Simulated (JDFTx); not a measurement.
**Energy of SnS along an even scaling of the cell**

System: SnS (Fm-3m, 2 atoms in the cell).
Method: Kohn-Sham DFT of a periodic cell, PBE, PseudoDojo-SR-PBE-0.5-standard, no spin polarisation (JDFTx 1.7.0 (patched build)).

The 7 runs differ only in the geometry, by an even scaling of the cell at fixed fractional positions. The structure derives from an entry of the Crystallography Open Database.

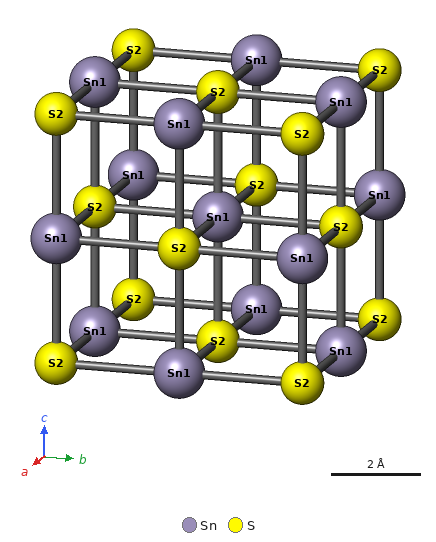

Figure 1. The structure of run 4 (ball-and-stick view of the cell 4 times as large as that of the calculation, set on its symmetry axes, seen slightly off an axis; atoms are numbered from 1 in the order of the input).

**Input of run 4**
```
lattice \
    0.0000000000     5.4802057614     5.4802057614 \
    5.4802057614     0.0000000000     5.4802057614 \
    5.4802057614     5.4802057614     0.0000000000
coords-type Lattice
ion Sn     0.5000000000     0.5000000000     0.5000000000 1
ion S      0.0000000000     0.0000000000     0.0000000000 1

ion-species pseudo/Sn.upf
ion-species pseudo/S.upf
elec-cutoff 36 288
elec-ex-corr gga-PBE
kpoint-folding 8 8 8
elec-smearing Fermi 0.0018374661
elec-n-bands 16
electronic-SCF nIterations 100 energyDiffThreshold 1e-09
electronic-minimize nIterations 30 energyDiffThreshold 1e-7
forces-output-coords Cartesian

dump-name run.$VAR
dump End Ecomponents EigStats BandEigs Kpoints Forces Stress ElecDensity Dtot KEdensity
```

Command:
```bash
jdftx -c 1 -i SnS.in -o SnS.out
```

Run 6 differs from it as follows:
```diff
-    0.0000000000     5.4802057614     5.4802057614 \
-    5.4802057614     0.0000000000     5.4802057614 \
-    5.4802057614     5.4802057614     0.0000000000
+    0.0000000000     5.5523220021     5.5523220021 \
+    5.5523220021     0.0000000000     5.5523220021 \
+    5.5523220021     5.5523220021     0.0000000000
```

**Results, with one run withheld**

| run | volume per atom (Å³) | free energy per atom, from the lowest run given (meV) | pressure (GPa) | gap on the mesh (eV) |
| --- | --- | --- | --- | --- |
| 1 | 22.926 | 32.85 | 5.51 | 0.70 |
| 2 | 23.413 | 18.39 | 3.98 | 0.68 |
| 3 | 23.901 | 8.37 | 2.60 | 0.66 |
| 4 | 24.389 | 2.37 | 1.34 | 0.62 |
| 5 | 24.877 | 0.00 | 0.21 | 0.53 |
| 6 | 25.365 | ? | ? | ? |
| 7 | 25.852 | 4.80 | −1.74 | 0.35 |

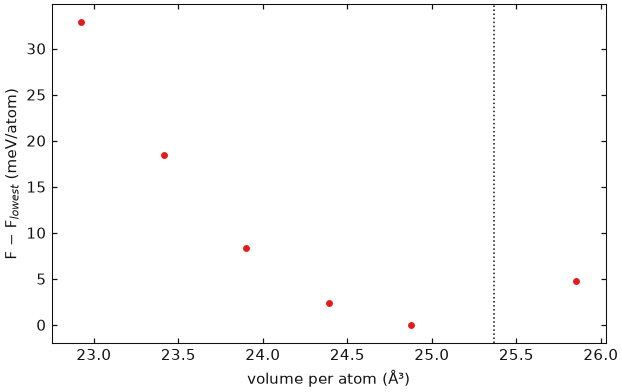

Figure 2. Free energy per atom of the runs given; the dotted line marks run 6.

Fit the runs given and predict run 6.

A cubic polynomial in V^(−2/3) (the Birch–Murnaghan form), fitted to the 6 runs given, misses them by under 0.01 meV per atom. With x = V^(−2/3) − 0.11954 Å⁻², it reads F = 4.2936 + 3479.1 x + 6.9559e+05 x² + 5.4449e+05 x³ (meV per atom). At run 6 it gives 0.92 meV per atom, and the run itself gives 0.92. The slope of the fit gives a pressure −dF/dV of −0.81 GPa there, and the run prints −0.82 GPa. The fit has its minimum at 24.977 Å³ per atom, where V d²F/dV² gives 54 GPa: the bulk modulus at this level, since symmetry fixes the shape and the positions. The gap on the mesh goes, without turning, from 0.70 eV in run 1 to 0.35 eV in run 7; run 6 has 0.44 eV. These are gaps of this functional on this mesh, which can miss the band edges; they aren't the measured gap.

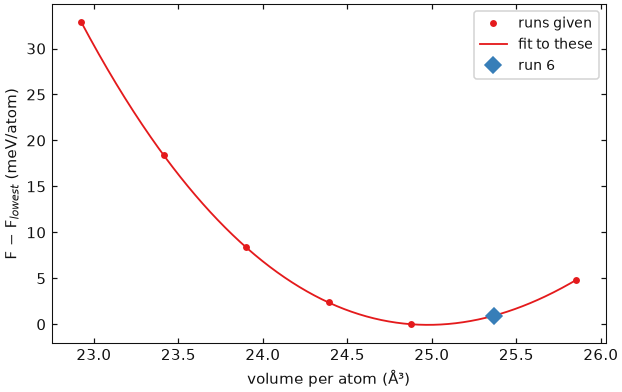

Figure 3. The fit and the withheld run.

**Some lines of the output (run 6)**
```
[...]
unit cell volume = 342.337
     Etot =      -78.0115663103639463
        F =      -78.0115707781812091
	HOMO-LUMO gap: +0.016045
	Optical gap  : +0.016045 at state 4 ( [ +0.000000 +0.000000 +0.500000 ] spin 0 )
```

Cost: 7 timed runs behind this (PBE equation of state; inputs of 2 atoms) needed 3.1 to 3.2 min of wall time each (median 3.1 min), on one thread of Arm Neoverse N1. The hosts were shared with other jobs, which can slow a run.
